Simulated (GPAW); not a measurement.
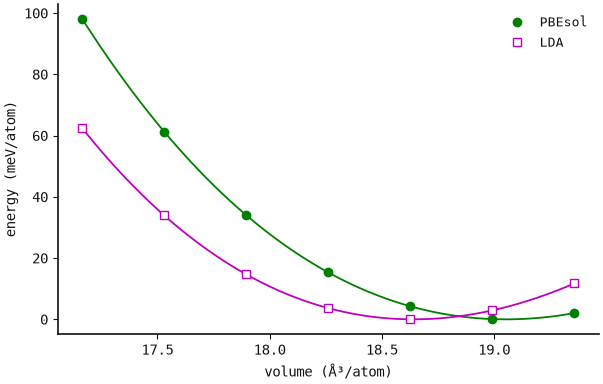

Energy against volume, with one curve for each functional, for PtS₂ (space group P-3m1).

Settings that differ: PBEsol: k mesh 9×9×5, potentials PAW-data-sets-made-by gpaw-setup-for-the-functional; LDA: k mesh 7×7×4, potentials GPAW-PAW-data-sets-(gpaw-data-1.2.1).

The fitted equilibrium volumes, smallest first, are LDA 18.640, PBEsol 19.052 Å³/atom. The fitted bulk moduli, smallest first, are PBEsol 137.7, LDA 146.3 GPa.

Computed with GPAW 26.7.0: PAW DFT in plane waves, on a grid or in atomic orbitals, no spin polarisation; energies at scaled volumes of the given cell, shape and fractions fixed, counted from the fit's minimum, third-order Birch-Murnaghan fit. All runs: no spin polarisation.

occupations Fermi–Dirac; smearing width 0.05 eV; wave cutoff 600 eV.

Note: spin-orbit coupling left out, heavy elements; the atomic fractions, and in a volume scan the shape, are frozen while scaling, which makes layered, chain and framework solids too stiff.

Wall times with 3 atoms in the input: LDA equation of state, 2.5 min on one thread of Arm Neoverse V2; PBEsol equation of state, 11 min on one thread of Intel Xeon at 2.5 GHz (Skylake/Cascade Lake). Each time covers all that its run computed. The hosts were shared with other jobs, which can slow a run.
